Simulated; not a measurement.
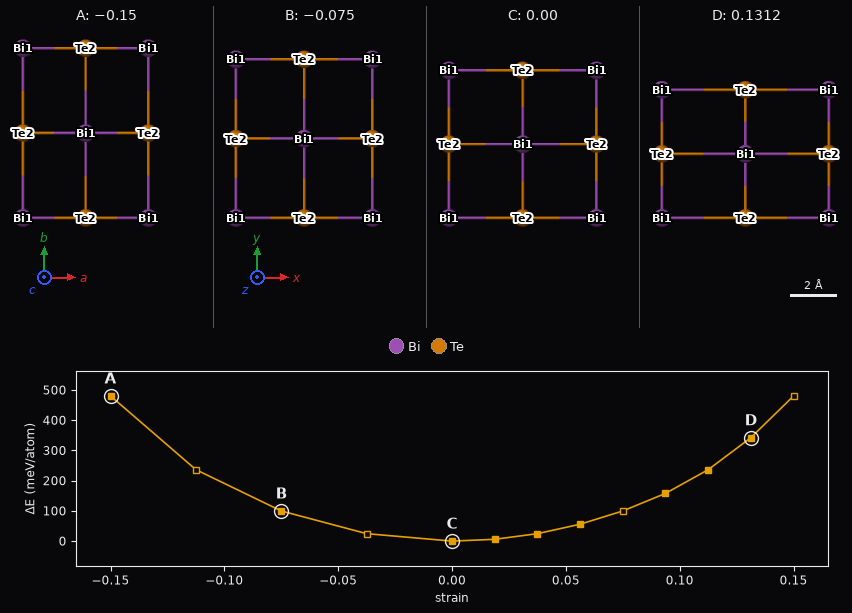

Energy scan for a crystal of BiTe (Fm-3m), in which the cell is strained along x and oppositely along y, with the atoms kept at their fractional coordinates. x, y and z are the Cartesian axes of the input. The lettered frames are marked on the plot. Hollow markers are points alike by symmetry, not computed again. Style: ball-and-stick. Shown: the conventional cell (4 times the calculation's cell), along the c axis. Lengths and directions refer to the drawn axes.

These are results of an electronic-structure code, DFT PBE, scalar-relativistic, plane waves, PAW, not measurements. Set-up: plane-wave cutoff 420 eV; k-point mesh 16 × 16 × 16; occupations gaussian; smearing width 0.15 eV; no spin polarisation. Energies (free energies at the smearing named) are counted from the relaxed crystal.

What does the scan show?

The lowest computed point lies at the strain 0.00 (0 meV/atom). At the ends of the scan the energy is 481 meV/atom (−0.15) and 481 meV/atom (0.15). The distortion takes the space group from Fm-3m to Fmmm. At the strain −0.15 the cell of the drawing goes a 6.502 → 5.527 Å, b 6.502 → 7.478 Å.

The computed points:

```tsv
strain	ΔE (meV/atom)
−0.1500	481
−0.1125	236
−0.0750	100
−0.0375	25
0.0000	0
0.0187	6
0.0375	25
0.0562	56
0.0750	100
0.0937	158
0.1125	236
0.1312	342
0.1500	481
```

Points that are alike by symmetry were computed once.

Timing: 9 of the runs behind this (PBE single point; inputs of 2 atoms) took 5 to 29 s of wall time each (median 20 s), on one thread of Intel Xeon 6975P-C (Granite Rapids). Launch command: `dft run input.yaml --threads 1 --pin off --max-ram 2560MiB --backend cpu --events-out ev --progress --plain --runs-dir out`. The hosts were shared, so the times are rough. The program was a development build.
